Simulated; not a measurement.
# Hf7SnO16 (cell with a defect): what the fields show

Input

```
crystal:
  lattice:
    - [-4.2172844662, 0.0, -5.1949677708]
    - [5.0956762483, 5.1770571954, -0.0019235202]
    - [5.0956762483, -5.1770571954, -0.0019235202]
  atoms:
    - { symbol: Sn, position: [0.2918204177, 0.013006495, 0.555960659] }
    - { symbol: Hf, position: [0.2918204177, 0.513006495, 0.055960659] }
    - { symbol: Hf, position: [0.2081795823, 0.444039341, 0.486993505] }
    - { symbol: Hf, position: [0.2081795823, 0.944039341, 0.986993505] }
    - { symbol: Hf, position: [0.7081795823, 0.486993505, 0.944039341] }
    - { symbol: Hf, position: [0.7081795823, 0.986993505, 0.444039341] }
    - { symbol: Hf, position: [0.7918204177, 0.055960659, 0.013006495] }
    - { symbol: Hf, position: [0.7918204177, 0.555960659, 0.513006495] }
    - { symbol: O, position: [0.0200069734, 0.1044791359, 0.362662482] }
    - { symbol: O, position: [0.0200069734, 0.6044791359, 0.862662482] }
    - { symbol: O, position: [0.4799930266, 0.137337518, 0.8955208641] }
    - { symbol: O, position: [0.4799930266, 0.637337518, 0.3955208641] }
    - { symbol: O, position: [0.9799930266, 0.3955208641, 0.137337518] }
    - { symbol: O, position: [0.9799930266, 0.8955208641, 0.637337518] }
    - { symbol: O, position: [0.5200069734, 0.362662482, 0.6044791359] }
    - { symbol: O, position: [0.5200069734, 0.862662482, 0.1044791359] }
    - { symbol: O, position: [0.6591221479, 0.0338494335, 0.6965076059] }
    - { symbol: O, position: [0.6591221479, 0.5338494335, 0.1965076059] }
    - { symbol: O, position: [0.8408778521, 0.8034923941, 0.9661505665] }
    - { symbol: O, position: [0.8408778521, 0.3034923941, 0.4661505665] }
    - { symbol: O, position: [0.3408778521, 0.4661505665, 0.8034923941] }
    - { symbol: O, position: [0.3408778521, 0.9661505665, 0.3034923941] }
    - { symbol: O, position: [0.1591221479, 0.6965076059, 0.5338494335] }
    - { symbol: O, position: [0.1591221479, 0.1965076059, 0.0338494335] }
  host:
    lattice:
      - [5.0956762483, 0.0, -0.0019235202]
      - [0.0, 5.1770571954, 0.0]
      - [-0.8783917821, 0.0, 5.1968912911]
    atoms:
      - { symbol: Hf, position: [0.2771467363, 0.457045836, 0.7081795823] }
      - { symbol: Hf, position: [0.7228532637, 0.957045836, 0.7918204177] }
      - { symbol: Hf, position: [0.7228532637, 0.542954164, 0.2918204177] }
      - { symbol: Hf, position: [0.2771467363, 0.042954164, 0.2081795823] }
      - { symbol: O, position: [0.4471346445, 0.7418166539, 0.9799930266] }
      - { symbol: O, position: [0.5528653555, 0.2418166539, 0.5200069734] }
      - { symbol: O, position: [0.5528653555, 0.2581833461, 0.0200069734] }
      - { symbol: O, position: [0.4471346445, 0.7581833461, 0.4799930266] }
      - { symbol: O, position: [0.0712348915, 0.3373418277, 0.3408778521] }
      - { symbol: O, position: [0.9287651085, 0.8373418277, 0.1591221479] }
      - { symbol: O, position: [0.9287651085, 0.6626581723, 0.6591221479] }
      - { symbol: O, position: [0.0712348915, 0.1626581723, 0.8408778521] }
basis:
  ecutwfc: 420
  xc_grid: 2
kpoints:
  mp_grid: { grid: [2, 2, 2], shift: [0.5, 0.5, 0.5] }
hamiltonian:
  xc: pbesol
scf:
  occupations: { method: gaussian, width: 0.02 }
output:
  forces: true
  stress: false
  eigenvalues: true
  charged_corrections: { defect_position: [0.29182042, 0.01300649, 0.55596066] }
  write_density: true
  write_potential: true
  elf: true
  volumetric_format: npy
relax:
  adjacent_minimum: "off"
  f_tol: 0.03
  max_steps: 40
```

Launched as:

```sh
dft run input.yaml --threads 8 --pin off --max-ram 16384MiB --backend cpu --events-out ev --progress --plain --runs-dir out
```

The fields are those of the run's last geometry, not of the input's.

Method: DFT PBEsol, scalar-relativistic, plane waves, PAW.

In a PAW calculation such maps are meaningful between the atoms, not at the nuclei.

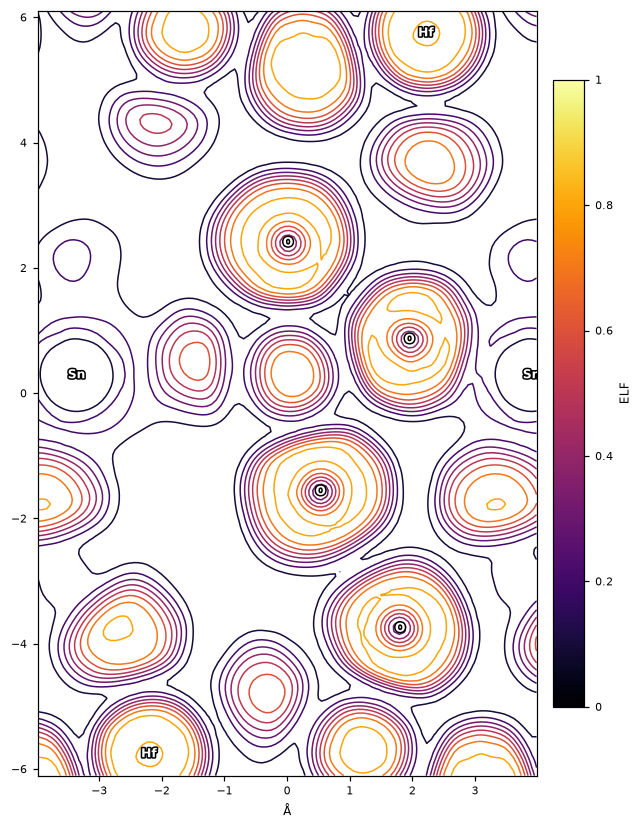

Figure 1. Electron localisation function on the (110) plane of the calculation cell.

Question: Interpret the plot.

Answer: Atoms in the plane: Sn, Hf and O. Atoms just off the plane (Hf, 0.5 Å away and O, 0.5 Å away) can leave unmarked features too. Sn–O (2.04 Å): the ELF peaks at about 0.80 in the valence shell of O, 0.6 Å from its nucleus, and is about 0.25 at the midpoint (no shared electron pair shows on this line). The features right at Hf lie inside the PAW spheres, where the map follows smoothed inner orbitals and isn't to be read closely.

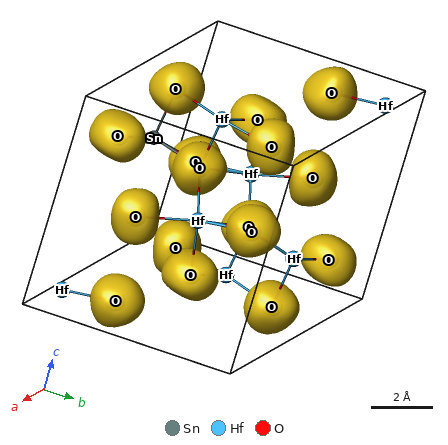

Figure 2. Isosurface of the electron localisation function at 0.65 (yellow), seen at an oblique angle. Only the valence region is drawn (cores and ρ < 0.01 e/Å³ removed). Sticks mark near contacts.

Question: What do the ELF domains correspond to?

Answer: The ELF exceeds this value in 16 regions wrapped around O (the valence shell of each), counted in one cell of 24 atoms. Any copies at cell faces, edges or corners count once. Profiles from the grid: Hf–O (2.03 Å): the ELF peaks at about 0.85 in the valence shell of O, 0.6 Å from its nucleus, and drops to about 0.20 between the two atoms; no localised pair shows between them.

Question: Does the calculation give a band gap?

Answer: It is gapped, with a Kohn–Sham gap of 3.7 eV at the computed k-points (the band edges may lie off the mesh, which would make the gap smaller).

Cost: the PBEsol relaxation behind this (24 atoms in its input) took 34 s of wall time on 8 threads of Arm Neoverse V1, with a peak memory of 1.3 GiB. The machine was shared, so the time is rough. The program was a development build.
